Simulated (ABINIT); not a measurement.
# Sn: positron calculation (part 1 of 2)

The run: positron calculation of Sn (Immm, 1 atom in the cell). Method and program: Kohn-Sham DFT of a periodic cell, LDA, JTH PAW LDA v2.0, no spin polarisation (ABINIT 10.8.3).

The structure derives from a Materials Project entry. The geometry was changed: volume scaled by 1.04.

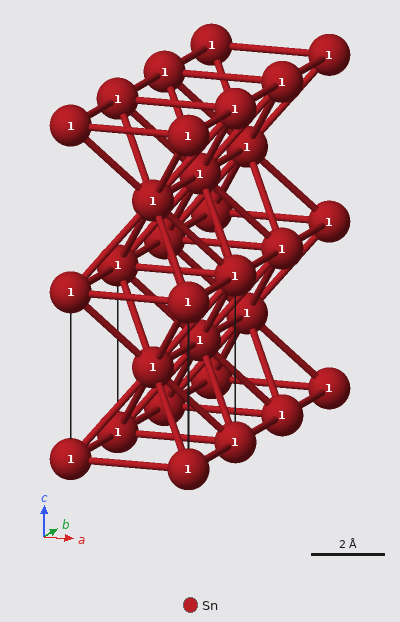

*The structure as given in the input (ball-and-stick view of the cell 2 times as large as that of the calculation, set on its symmetry axes, repeated 1 × 3 × 2, seen slightly off an axis; atoms are numbered from 1 in the order of the input). An atom can appear more than once, as a periodic image.*

Near neighbours in the periodic cell (some may lie outside the picture): Sn has 12 Sn at 3.45 to 3.60 Å.

### Input
```
ndtset 2

pp_dirpath "./"
pseudos "Sn.LDA_PW-JTH.xml"

acell 6.5212501886 6.5212501886 6.5212501886
rprim
    -0.5068998671     0.5212882758     0.6865209816
     0.5068998671    -0.5212882758     0.6865209816
     0.5068998671     0.5212882758    -0.6865209816
ntypat 1
znucl 50
natom 1
typat 1
chkprim 0
chksymtnons 0
tolsym 1.0e-6
xred
            0.0            0.0            0.0

ecut 16.0
pawecutdg 32.0

ixc 7

nstep 80
nline 1

iomode 3
prteig 0
prtebands 0
prtwf 0

kptopt1 1
ngkpt1 8 8 8
nshiftk1 1
shiftk1 0.0 0.0 0.0
nband1 11
occopt1 3
tsmear1 0.00367493
tolvrs1 1.0e-10
prtden1 1

positron2 1
ixcpositron2 11
getden2 1
kptopt2 0
nkpt2 1
kpt2 0.0 0.0 0.0
nband2 1
occopt2 2
occ2 1.0
posocc2 1.0
toldfe2 1.0e-7
nline2 10
nnsclo2 2
optforces2 0
optstress2 0
prtden2 0
```

Hardware: 1 thread of Arm Neoverse V1, 24 GiB of memory available, shared host.

Run as:
```bash
abinit run.abi > log 2>&1
```

### The program's output
```
.Version 10.8.3 of ABINIT
 DATASET    1 : space group Im m m (# 71); Bravais oI (body-center ortho.)
================================================================================
 Values of the parameters that define the memory need for DATASET  1.
     intxc =       0    ionmov =       0      iscf =      17    lmnmax =      18
     lnmax =       6     mgfft =      24  mpssoang =       3    mqgrid =    3001
     natom =       1  nloc_mem =       2    nspden =       1   nspinor =       1
    nsppol =       1      nsym =       8    n1xccc =       1    ntypat =       1
    occopt =       3   xclevel =       1
       mpw =         628          nfft =       13824          nkpt =          95
 PAW method is used; the additional fine FFT grid is defined by:
   mgfftf=        36    nfftf =     46656
================================================================================
================================================================================

 DATASET    2 : space group Im m m (# 71); Bravais oI (body-center ortho.)
================================================================================
 Values of the parameters that define the memory need for DATASET  2.
     intxc =       0    ionmov =       0      iscf =      17    lmnmax =      18
     lnmax =       6     mgfft =      24  mpssoang =       3    mqgrid =    3001
     natom =       1  nloc_mem =       2    nspden =       1   nspinor =       1
    nsppol =       1      nsym =       8    n1xccc =       1    ntypat =       1
    occopt =       2   xclevel =       1
       mpw =         302          nfft =       13824          nkpt =           1
 PAW method is used; the additional fine FFT grid is defined by:
   mgfftf=        36    nfftf =     46656
================================================================================
================================================================================

--------------------------------------------------------------------------------
------------- Echo of variables that govern the present computation ------------
--------------------------------------------------------------------------------
 -outvars: echo values of preprocessed input variables --------
            acell      6.5212501886E+00  6.5212501886E+00  6.5212501886E+00 Bohr
              amu      1.18710000E+02
          chkprim           0
      chksymtnons           0
             ecut      1.60000000E+01 Hartree
           getden1          0
           getden2          1
                       outvar_i_n : Printing only first  50 k-points.
              ixc           7
      ixcpositron1          1
      ixcpositron2         11
           jdtset        1    2
                       outvar_i_n : Printing only first  50 k-points.
           kptopt1          1
           kptopt2          0
         kptrlatt        8    0    0      0    8    0      0    0    8
          kptrlen1     5.21700015E+01
          kptrlen2     3.00000000E+01
            natom           1
            nband1         11
            nband2          1
           ndtset           2
            ngfft          24      24      24
          ngfftdg          36      36      36
             nkpt1         95
             nkpt2          1
            nline1          1
            nline2         10
           nnsclo1          0
           nnsclo2          2
            nstep          80
             nsym           8
           ntypat           1
                       prtocc : prtvol=0, do not print more k-points.
           occopt1          3
           occopt2          2
        optforces1          2
        optforces2          0
        optstress1          1
        optstress2          0
        pawecutdg      3.20000000E+01 Hartree
         positron1          0
         positron2          1
           prtden1          1
           prtden2          0
        prtebands           0
           prteig           0
            prtwf           0
            rprim     -5.0689986710E-01  5.2128827580E-01  6.8652098160E-01
                       5.0689986710E-01 -5.2128827580E-01  6.8652098160E-01
                       5.0689986710E-01  5.2128827580E-01 -6.8652098160E-01
           shiftk1     0.00000000E+00  0.00000000E+00  0.00000000E+00
           shiftk2     5.00000000E-01  5.00000000E-01  5.00000000E-01
          spgroup          71
           toldfe1     0.00000000E+00 Hartree
           toldfe2     1.00000000E-07 Hartree
           tolsym      1.00000000E-06
           tolvrs1     1.00000000E-10
           tolvrs2     0.00000000E+00
           tsmear1     3.67493000E-03 Hartree
           tsmear2     1.00000000E-02 Hartree
            typat      1
           useylm           1
                       outvars : Printing only first  50 k-points.
            znucl       50.00000

================================================================================

 chkinp: Checking input parameters for consistency, jdtset=   1.

 chkinp: Checking input parameters for consistency, jdtset=   2.

================================================================================
== DATASET  1 ==================================================================

--- !DatasetInfo
iteration_state: {dtset: 1, }
dimensions: {natom: 1, nkpt: 95, mband: 11, nsppol: 1, nspinor: 1, nspden: 1, mpw: 628, }
cutoff_energies: {ecut:  16.0, pawecutdg:  32.0, }
electrons: {nelect:   1.40000000E+01, charge:   0.00000000E+00, occopt:   3.00000000E+00, tsmear:   3.67493000E-03, }
meta: {optdriver: 0, ionmov: 0, optcell: 0, iscf: 17, paral_kgb: 0, }
...

 Exchange-correlation functional for the present dataset will be:
  LDA: Perdew-Wang 92 LSD fit to Ceperley-Alder data - ixc=7
  J.P.Perdew and Y.Wang, PRB 45, 13244 (1992)

 Real(R)+Recip(G) space primitive vectors, cartesian coordinates (Bohr,Bohr^-1):
 R(1)= -3.3056209  3.3994513  4.4769751  G(1)=  0.0000000  0.1470826  0.1116826
 R(2)=  3.3056209 -3.3994513  4.4769751  G(2)=  0.1512575  0.0000000  0.1116826
 R(3)=  3.3056209  3.3994513 -4.4769751  G(3)=  0.1512575  0.1470826  0.0000000
 Unit cell volume ucvol=  2.0123639E+02 bohr^3
 Angles (23,13,12)=  1.19084898E+02  1.17162588E+02  9.32893171E+01 degrees

 Coarse grid specifications (used for wave-functions):

 getcut: wavevector=  0.0000  0.0000  0.0000  ngfft=  24  24  24
         ecut(hartree)=     16.000   => boxcut(ratio)=   2.04593

 Fine grid specifications (used for densities):

 getcut: wavevector=  0.0000  0.0000  0.0000  ngfft=  36  36  36
         ecut(hartree)=     32.000   => boxcut(ratio)=   2.16821

--- Pseudopotential description ------------------------------------------------
- pspini: atom type   1  psp file is ./Sn.LDA_PW-JTH.xml
 Pseudopotential format is: paw10
 basis_size (lnmax)=  6 (lmn_size= 18), orbitals=   0   0   1   1   2   2
 Spheres core radius: rc_sph= 2.51086398
 Shapefunction is BESSEL type: shapef(r,l)=aa(1,l)*jl(q(1,l)*r)+aa(2,l)*jl(q(2,l)*r)
 Radius for shape functions =  1.40702157
 Compensation charge density is not taken into account in XC energy/potential

   3.45380175E+02                                ecore*ucvol(ha*bohr**3)
--------------------------------------------------------------------------------

================================================================================

--- !BeginCycle
iteration_state: {dtset: 1, }
solver: {iscf: 17, nstep: 80, nline: 1, wfoptalg: 10, }
tolerances: {tolvrs: 1.00E-10, }
...

     iter   Etot(hartree)      deltaE(h)  residm     nres2
 ETOT  1  -64.417497099535    -6.442E+01 5.320E+00 6.494E+02
 ETOT  2  -70.628023776814    -6.211E+00 3.938E+00 3.971E+02
 ETOT  3  -70.219729267669     4.083E-01 1.557E+00 1.751E+02
 ETOT  4  -69.876215495089     3.435E-01 5.460E-01 2.456E+01
 ETOT  5  -69.898729705917    -2.251E-02 8.291E-01 2.302E+01
 ETOT  6  -69.903660683955    -4.931E-03 3.256E-01 1.734E+01
 ETOT  7  -69.912264894925    -8.604E-03 3.595E-01 1.815E+01
 ETOT  8  -69.895230268292     1.703E-02 2.531E-01 1.105E+01
 ETOT  9  -69.867142598333     2.809E-02 1.490E-01 1.154E+00
 ETOT 10  -70.040469765683    -1.733E-01 2.170E-01 6.535E+01
 ETOT 11  -69.912484357413     1.280E-01 1.439E-01 2.579E+01
 ETOT 12  -69.871490555098     4.099E-02 7.135E-02 4.738E+00
 ETOT 13  -69.863982090044     7.508E-03 6.084E-02 9.009E-01
 ETOT 14  -69.864612054582    -6.300E-04 3.812E-02 5.669E-01
 ETOT 15  -69.864673226436    -6.117E-05 4.767E-02 4.529E-01
 ETOT 16  -69.864283075195     3.902E-04 2.927E-02 2.226E-01
 ETOT 17  -69.864710283252    -4.272E-04 3.474E-02 3.583E-01
 ETOT 18  -69.864528534106     1.817E-04 1.779E-02 3.100E-01
 ETOT 19  -69.864256218657     2.723E-04 3.190E-02 2.302E-01
 ETOT 20  -69.863984317662     2.719E-04 1.145E-02 1.046E-01
 ETOT 21  -69.863790630325     1.937E-04 2.711E-02 1.909E-03
 ETOT 22  -69.863801882121    -1.125E-05 8.082E-03 1.033E-03
 ETOT 23  -69.863805126193    -3.244E-06 2.254E-02 3.623E-04
 ETOT 24  -69.863805642595    -5.164E-07 5.220E-03 2.705E-04
 ETOT 25  -69.863805511116     1.315E-07 1.779E-02 1.975E-05
 ETOT 26  -69.863805507791     3.325E-09 4.950E-03 1.502E-06
 ETOT 27  -69.863805515304    -7.513E-09 1.526E-02 3.369E-07
 ETOT 28  -69.863805519229    -3.925E-09 4.676E-03 2.070E-07
 ETOT 29  -69.863805520114    -8.848E-10 1.335E-02 4.486E-08
 ETOT 30  -69.863805520769    -6.553E-10 4.364E-03 1.957E-09
 ETOT 31  -69.863805521130    -3.607E-10 1.121E-02 1.686E-09
 ETOT 32  -69.863805521294    -1.641E-10 4.005E-03 1.140E-09
 ETOT 33  -69.863805521406    -1.125E-10 9.080E-03 1.660E-08
 ETOT 34  -69.863805521405     1.364E-12 3.607E-03 2.093E-09
 ETOT 35  -69.863805521421    -1.624E-11 7.186E-03 7.046E-10
 ETOT 36  -69.863805521428    -7.446E-12 3.187E-03 3.720E-10
 ETOT 37  -69.863805521432    -3.823E-12 6.114E-03 4.722E-10
 ETOT 38  -69.863805521433    -6.111E-13 2.766E-03 7.580E-11

 At SCF step   38       nres2   =  7.58E-11 < tolvrs=  1.00E-10 =>converged.

 Cartesian components of stress tensor (hartree/bohr^3)
  sigma(1 1)=  2.27579922E-04  sigma(3 2)=  0.00000000E+00
  sigma(2 2)=  2.14123145E-04  sigma(3 1)=  0.00000000E+00
  sigma(3 3)=  2.30773422E-04  sigma(2 1)=  0.00000000E+00
```
